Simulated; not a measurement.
Molecular dynamics of EuZn$_{2}$Ge$_{2}$ (part 7 of 7)

EuZn$_{2}$Ge$_{2}$ (disordered cell, 15 atoms in the cell); DFT PBEsol, scalar-relativistic, plane waves, PAW, spin-polarised; cutoff 420 eV, 1×1×1 k-mesh, Gaussian smearing of 0.1 eV, collinear spins. The structure derives from a Materials Project entry. It belongs to a series of runs on one base structure; here: quench, thermostat set-point from 2760 to 300 K.

Geometry of the input (Å; fractional positions):
```
6.7380  0.0000  0.0000
0.0000  6.7380  0.0000
0.0000  0.0000  6.7380
Eu 0.3936  0.0182  0.2468
Eu 0.4745  0.4148  0.2524
Eu 0.5286  0.3905  0.8156
Ge 0.6339  0.7253  0.4936
Ge 0.1774  0.2444  0.5677
Ge 0.9229  0.9605  0.8033
Ge 0.1166  0.3039  0.0683
Ge 0.1041  0.7214  0.1461
Ge 0.6594  0.7755  0.0007
Zn 0.8467  0.1847  0.5155
Zn 0.7653  0.1494  0.1706
Zn 0.3495  0.9096  0.7762
Zn 0.9807  0.5610  0.6954
Zn 0.8679  0.4980  0.3714
Zn 0.1844  0.7342  0.5005
```

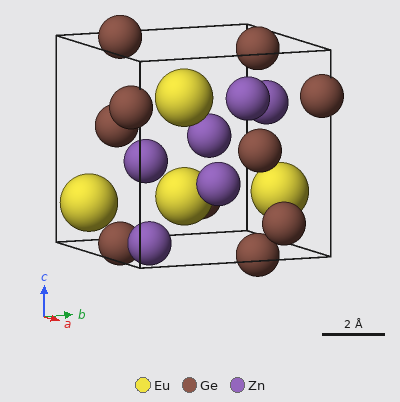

Fig. 1: The geometry at step 214 of the log (spheres-only view of the cell of the calculation, seen slightly off an axis).

Trajectory as extended XYZ, continued
```
15
Lattice="6.7380 0.0000 0.0000 0.0000 6.7380 0.0000 0.0000 0.0000 6.7380" Properties=species:S:1:pos:R:3:forces:R:3 step=189 time_fs=567.0 energy=-71206.35589 temperature=804.2 pressure_GPa=-0.63
Eu    2.4372    0.1967    1.6419   -0.0965  -0.8196  -1.6187
Eu    2.8121    3.3134    1.5810    0.0676  -0.5238  -0.6548
Eu    3.1046    2.9908    4.9288    0.4993   0.5081   1.4258
Ge    4.6759    4.9434    3.3464    0.2613   0.9171   0.2288
Ge    1.1275    1.4420    3.7628   -0.8091  -0.2671  -0.2410
Ge    6.4159    6.7547    5.4312   -0.3616  -1.2511  -1.0231
Ge    0.3713    1.9623   -0.0968    1.4238   1.4178   0.5942
Ge   -0.0851    5.1727    1.2856   -0.0889  -0.0731  -1.3628
Ge    4.2518    5.2781   -0.3561   -0.2601   0.0093   0.6262
Zn    5.0722    1.1655    3.3210   -0.8531  -1.7668   0.6173
Zn    4.9504    1.0569    0.6072   -0.0815   0.3229   0.1607
Zn    3.0563    6.5689    4.5791   -0.3979  -0.3048   0.1095
Zn    6.6940    4.0033    5.2518   -0.3065   0.5102   0.2130
Zn    6.0057    2.9781    2.4594    0.9325   0.7147  -0.6993
Zn    1.1851    4.8722    3.2677    0.0704   0.6062   1.6242
15
Lattice="6.7380 0.0000 0.0000 0.0000 6.7380 0.0000 0.0000 0.0000 6.7380" Properties=species:S:1:pos:R:3:forces:R:3 step=197 time_fs=591.0 energy=-71206.83113 temperature=911.1 pressure_GPa=-1.23
Eu    2.4302    0.1924    1.6121   -0.2692  -0.4611  -1.4010
Eu    2.7402    3.3449    1.5633    0.1999  -0.5861  -0.2310
Eu    3.1526    3.0469    4.9277    0.4746  -0.0543   1.5235
Ge    4.6904    5.0124    3.3735    0.1795   0.3475  -0.1473
Ge    1.1824    1.4585    3.7603   -0.8795  -0.3370  -0.2106
Ge    6.5134    6.6188    5.3998   -0.3178   0.5569  -0.5095
Ge    0.3241    2.0552   -0.1373    1.1960   0.4605   0.5631
Ge   -0.1264    5.1322    1.2380    0.7075   0.0724  -0.7776
Ge    4.3130    5.2914   -0.1836   -0.6829   0.1034  -0.2031
Zn    5.0562    1.0788    3.2713   -0.3623  -0.7282   0.3829
Zn    4.9222    1.0901    0.4947   -0.0632   0.2989   0.1362
Zn    2.9613    6.4145    4.5802   -0.2560   0.1551   0.3639
Zn    6.6746    4.0734    5.2378   -0.5859  -0.3126   0.5545
Zn    6.1097    3.0203    2.4901    0.1757  -0.3000  -0.1500
Zn    1.1074    4.9250    3.3896    0.4837   0.7845   0.1063
15
Lattice="6.7380 0.0000 0.0000 0.0000 6.7380 0.0000 0.0000 0.0000 6.7380" Properties=species:S:1:pos:R:3:forces:R:3 step=206 time_fs=618.0 energy=-71206.60653 temperature=642.0 pressure_GPa=-1.38
Eu    2.4253    0.1662    1.6427   -0.2331   0.2237  -1.0992
Eu    2.6722    3.3449    1.6122    0.7174  -0.5030  -0.3922
Eu    3.2044    3.0792    4.9073    0.8428  -0.1319   1.8898
Ge    4.7445    5.1020    3.3692    0.2222  -0.5639  -0.3670
Ge    1.2257    1.5491    3.8701   -0.8797  -1.1528  -0.7951
Ge    6.4536    6.5695    5.3377    0.0000   1.2409  -0.1899
Ge    0.3516    2.0867   -0.1041    1.1165  -0.1008   0.3391
Ge   -0.1442    5.1806    1.1993    1.0169  -0.2856  -0.3336
Ge    4.3230    5.2830   -0.1146   -1.0180   0.0897  -0.3798
Zn    5.1005    0.9780    3.2297   -0.2764   0.0566   0.4129
Zn    4.9534    1.1612    0.5142   -0.3034   0.0078   0.0926
Zn    2.8627    6.2169    4.5941   -0.1862   0.7661   0.5979
Zn    6.6183    4.0047    5.2694   -0.5301  -0.0643   0.1098
Zn    6.2347    2.9505    2.4358   -0.3809  -0.0776   0.0378
Zn    1.1124    4.9190    3.4061   -0.1079   0.4952   0.0770
15
Lattice="6.7380 0.0000 0.0000 0.0000 6.7380 0.0000 0.0000 0.0000 6.7380" Properties=species:S:1:pos:R:3:forces:R:3 step=214 time_fs=642.0 energy=-71206.50357 temperature=546.8 pressure_GPa=-1.27
Eu    2.3910    0.1101    1.5848   -0.1198   0.8665  -0.7158
Eu    2.6392    3.3706    1.6401    1.0714  -0.9423  -0.6893
Eu    3.2261    3.0996    4.9452    0.5524  -0.5212   1.4358
Ge    4.7798    5.0956    3.3070   -0.0024  -0.7312  -0.2516
Ge    1.2012    1.6145    3.8694   -0.0531  -1.7517  -0.6540
Ge    6.4277    6.5580    5.2126    0.1510   1.1783   0.2629
Ge    0.3827    2.0937   -0.1112    0.7407  -0.5355   0.4600
Ge   -0.1434    5.1444    1.1521    0.8580  -0.3096  -0.5612
Ge    4.2781    5.2364   -0.1655   -0.7042   0.3172  -0.0659
Zn    5.1011    0.9242    3.2342   -0.3911   0.4785   0.1147
Zn    4.9365    1.1245    0.5208    0.0659   0.0679   0.0362
Zn    2.8577    6.1677    4.5806   -0.2136   0.8971   0.3972
Zn    6.4752    3.9213    5.2823   -0.4142   0.3952  -0.2500
Zn    6.3831    2.9215    2.5383   -1.1668   0.0673  -0.3889
Zn    1.1072    4.9178    3.3398   -0.3742   0.5236   0.8699
15
Lattice="6.7380 0.0000 0.0000 0.0000 6.7380 0.0000 0.0000 0.0000 6.7380" Properties=species:S:1:pos:R:3:forces:R:3 step=223 time_fs=669.0 energy=-71206.99588 temperature=592.8 pressure_GPa=-1.78
Eu    2.3483    0.0918    1.5229    0.1232   0.8766  -0.3519
Eu    2.6682    3.3650    1.5588    0.5326  -1.0227   0.2945
Eu    3.1801    3.0826    5.0291    0.3195  -0.3751   0.6003
Ge    4.8076    5.0150    3.2243   -0.3584  -0.2881   0.0824
Ge    1.1942    1.5461    3.8836    0.1347  -1.2569  -1.0559
Ge    6.3366    6.6438    5.0408   -0.0893   0.5234   0.8127
Ge    0.4312    2.0750   -0.1073    0.2562  -0.3814   0.2710
Ge   -0.0966    5.1361    1.0653    0.6335  -0.3159  -0.7058
Ge    4.2104    5.1977   -0.1168   -0.1249   0.5700  -0.3245
Zn    5.0243    0.9922    3.1860   -0.5184   0.3540  -0.1218
Zn    4.9417    1.0711    0.5092    0.2559   0.1500   0.0371
Zn    2.9296    6.2269    4.5923   -0.0942   0.4994   0.0707
Zn    6.3524    3.8702    5.2657   -0.2483   0.4464  -0.0727
Zn    6.3990    2.9839    2.5891   -0.8649  -0.2608  -0.4436
Zn    1.0463    4.9642    3.3499    0.0427   0.4814   0.9073
15
Lattice="6.7380 0.0000 0.0000 0.0000 6.7380 0.0000 0.0000 0.0000 6.7380" Properties=species:S:1:pos:R:3:forces:R:3 step=231 time_fs=693.0 energy=-71207.18389 temperature=429.1 pressure_GPa=-2.24
Eu    2.3766    0.1411    1.5377   -0.1592   0.1618  -0.2780
Eu    2.7003    3.3381    1.5173    0.4608  -0.4660   1.0384
Eu    3.1671    3.0066    5.1192    0.4245   0.1177   0.2122
Ge    4.8546    5.0016    3.1786   -0.5220  -0.3266   0.3172
Ge    1.2238    1.5084    3.8353   -0.0047  -0.9080  -0.7742
Ge    6.2968    6.6795    4.9625   -0.0614   0.3687   1.0043
Ge    0.5177    2.1101   -0.0195   -0.5699  -0.5777  -0.0483
Ge   -0.0325    5.1406    0.9877    0.6581  -0.3225  -0.5452
Ge    4.1807    5.2654   -0.0671    0.1155   0.1044  -0.6133
Zn    4.8915    1.0092    3.1638   -0.1890   0.4829   0.1133
Zn    4.9589    1.0272    0.6011    0.7387   0.3913  -0.3252
Zn    2.9506    6.2327    4.5854   -0.0501   0.2021   0.0419
Zn    6.2874    3.7710    5.2824   -0.2778   0.5285  -0.1196
Zn    6.3838    2.9806    2.6310   -0.7003  -0.2699  -0.4746
Zn    1.0336    4.9341    3.4388    0.1366   0.5131   0.4511
15
Lattice="6.7380 0.0000 0.0000 0.0000 6.7380 0.0000 0.0000 0.0000 6.7380" Properties=species:S:1:pos:R:3:forces:R:3 step=240 time_fs=720.0 energy=-71207.09114 temperature=270.0 pressure_GPa=-2.34
Eu    2.4256    0.1664    1.5228   -0.5056  -0.6641  -0.1595
Eu    2.7392    3.3048    1.4826    0.4010   0.1920   1.4451
Eu    3.1650    2.9284    5.1563    0.5835   0.3588   0.0108
Ge    4.8631    5.0273    3.1657   -0.4491  -0.3639   0.2312
Ge    1.2603    1.5194    3.8072   -0.5924  -0.8715  -0.8718
Ge    6.2562    6.6901    4.9753    0.1877   0.5077   0.7891
Ge    0.6064    2.0672    0.0506   -1.4242  -0.3452  -0.5380
Ge   -0.0097    5.1368    0.8946    0.8163  -0.3589  -0.1361
Ge    4.1782    5.2531   -0.1829    0.1426   0.1169  -0.0075
Zn    4.8577    1.0292    3.1551   -0.1145   0.2354   0.2791
Zn    4.9184    1.0277    0.6173    1.2218   0.5594  -0.5248
Zn    2.9782    6.2118    4.5536   -0.1875   0.3280  -0.0670
Zn    6.2177    3.7518    5.3175    0.0291   0.1344   0.0434
Zn    6.2277    2.9927    2.7240    0.0204  -0.1107  -0.5430
Zn    1.0743    4.9162    3.5202   -0.1289   0.2818   0.0491
```

Results in brief

- outcome: finished
- mean temperature over the second half: 909 K
- trajectory: 240 steps, 720 fs
- ensemble: nvt_langevin
- temperature in the input: 2760 K
- time step: 3.0 fs
- electrons treated: 207
- potential energy (free energy of the electrons) (last step): −71207.0911 eV
- Fermi energy (last step): 10.632 eV
- gap on the k-point mesh (last step): 0.05 eV
- net moment of the cell (last step): 21.00 μB
- integrated absolute moment (last step): 21.36 μB
- pressure (without the kinetic term) (last step): −2.52 GPa
- largest force (length of the vector) (last step): 1.561 eV/Å
- hardware: 8 threads of Arm Neoverse V1, 24 GiB of memory available, shared host
- wall time: 9.4 min (CPU time 66 min)
- peak memory: 0.76 GiB

The k-point mesh is coarse (a preliminary or cheap run), so energies and forces are approximate. The electronic state found may not be the lowest one. Warnings of the run: the SCF threshold is loose for the printed forces; the SCF threshold is looser than advised for the printed stress. The thermostat's set value was ramped during the run, so the run isn't at equilibrium.
